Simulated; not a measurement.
# Calculations on ZrSiRu

### Relaxation

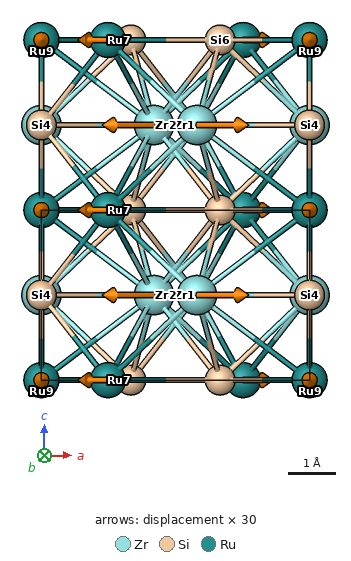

This is a relaxation of crystalline ZrSiRu (set up in P-62m). The starting structure is drawn; orange arrows show the displacements, 30 times their true length.

A ball-and-stick model of the cell of the calculation, repeated 1 × 1 × 2 with one cell outlined, seen along the b axis.

Case: the database's cell, atoms relaxed.

These are results of DFT PBEsol, scalar-relativistic, plane waves, PAW, not measurements. (plane-wave cutoff 420 eV; k-point mesh 6 × 6 × 10; occupations gaussian; smearing width 0.1 eV; no spin polarisation; atoms relaxed in a fixed cell; force threshold 0.01 eV/Å; at most 40 steps)

> Which element moves most?

Zirconium: up to 0.044 Å, against 0.026 Å for ruthenium.

> What did the optimiser do to the structure, and how much energy did it gain?

The largest moves, 0.044 Å, are those of Zr atoms. Largest moves by element: Zr 0.044 Å, Ru 0.026 Å. Si stays in place. The cell doesn't change. Some distances before and after: Ru–Zr 2.880 → 2.934 Å, Ru–Ru 2.871 → 2.826 Å, Si–Zr 2.807 → 2.763 Å, Ru–Zr 3.057 → 3.026 Å. The space group stays P-62m (No. 189). The energy falls by 44.4 meV per cell of the calculation in 4 geometry steps. The largest force component goes from 0.51 to under 0.0001 eV/Å.

### Relaxation

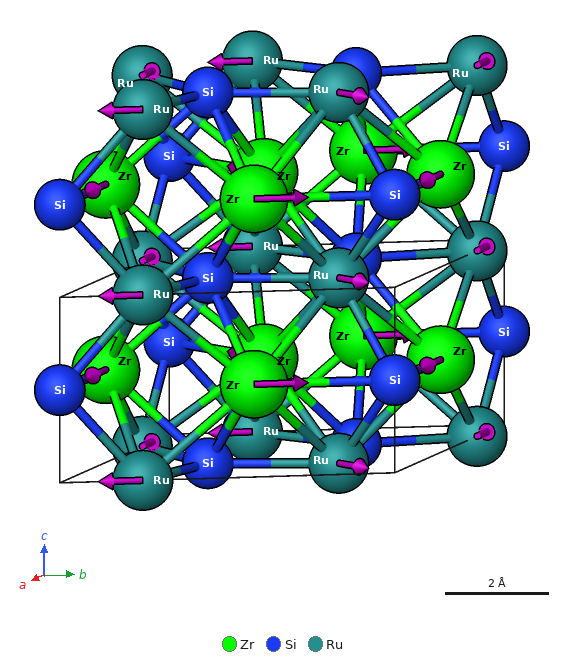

A relaxation of solid ZrSiRu (set up in P-62m) (coarse preliminary run). The starting structure is drawn; purple arrows show the displacements (the part carried along by the change of the cell is left out), 30 times their true length.

The picture is a ball-and-stick view of the cell of the calculation, repeated 1 × 1 × 2 with one cell outlined, seen slightly off an axis.

Method: DFT PBEsol, scalar-relativistic, plane waves, PAW. (plane-wave cutoff 420 eV; k-point mesh 6 × 6 × 6; occupations gaussian; smearing width 0.1 eV; no spin polarisation; cell and atoms relaxed; force threshold 0.05 eV/Å; at most 80 steps)

**Describe the change and its energy.**

After 2 accepted moves (4 points after the start) the energy has fallen by 7.7 meV per atom. Largest force component: 0.64 eV/Å at the start, 0.0093 eV/Å at the end. The pressure goes from −2.79 to 0.02 GPa. The line search rejected the trial step at point 1 of the run, counted from 0. The SCF was repeated once at an unchanged geometry on a basis and grid sized afresh for the cell, which shifted the energy by less than 0.05 meV per atom at most. The largest moves relative to the cell, 0.037 Å, are those of Zr atoms. By element the largest moves are Zr 0.037 Å, Ru 0.030 Å. Si stays in place. The volume changes by −1.3 %, with a = b 6.684 → 6.646 Å (−0.6 %), c 3.672 → 3.665 Å (−0.2 %). Near-neighbour distances that change, for instance: Ru–Ru 2.871 → 2.802 Å, Si–Zr 2.807 → 2.754 Å, Ru–Zr 2.880 → 2.921 Å, Ru–Zr 3.057 → 3.017 Å. The space group stays P-62m (No. 189).

### A change

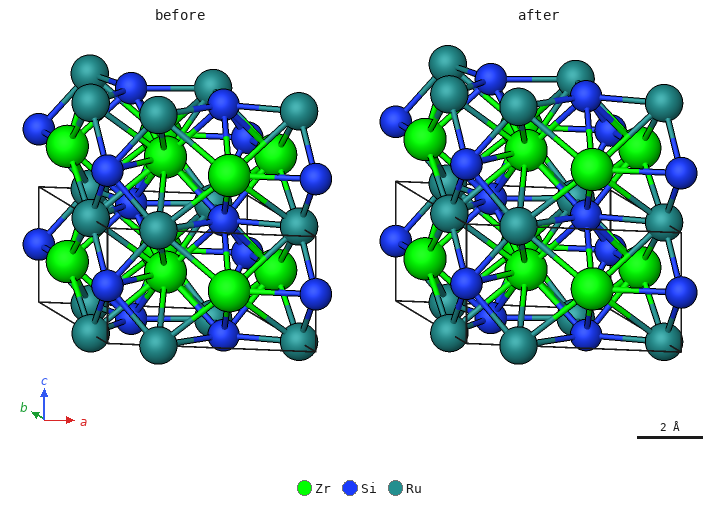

Left: solid ZrSiRu (set up in P-62m). Right: the same structure after one change, at the same scale. The picture is a ball-and-stick view of the cell of the calculation, repeated 1 × 1 × 2 with one cell outlined, seen slightly off an axis.

All numbers below come from DFT PBEsol, scalar-relativistic, plane waves, PAW. Settings: plane-wave cutoff 420 eV; k-point mesh 6 × 6 × 10; occupations gaussian; smearing width 0.1 eV; no spin polarisation.

Question: Which change leads from the left to the right?

Answer: The volume is changed by +10.0 %. The cell's shape and the atoms are relaxed at that volume.

Question: What does the change do?

Answer: Energy change: +84.5 meV per atom. The pressure goes from 0.0 to −16.0 GPa. The volume changes by +10.0 %, with a = b 6.635 → 6.838 Å (+3.1 %), c 3.679 → 3.811 Å (+3.6 %). The largest moves relative to the cell, 0.014 Å, are those of Ru atoms. By element the largest moves are Ru 0.014 Å, Zr 0.003 Å. Si stays in place. Some distances before and after: Ru–Zr 2.917 → 3.025 Å, Ru–Zr 3.020 → 3.115 Å, Si–Zr 2.716 → 2.806 Å, Ru–Si 2.558 → 2.646 Å. The space group stays P-62m (No. 189).

Wall times with 9 atoms in the input: PBEsol fixed-volume relaxation, 86 s on 2 threads of Intel Xeon Platinum 8259CL (Skylake/Cascade Lake); PBEsol relaxation, 88 s on 2 threads of Intel Xeon Platinum 8259CL (Skylake/Cascade Lake); PBEsol cell relaxation (2 runs), 2.3 to 3.7 min each on 2 threads of AMD EPYC 7571. Launch command: `dft run input.yaml --threads 2 --pin off --max-ram 5120MiB --backend cpu --events-out ev --progress --plain --runs-dir out`. This isn't a like-for-like benchmark. The hosts were shared, so the times are rough. The program was a development build.
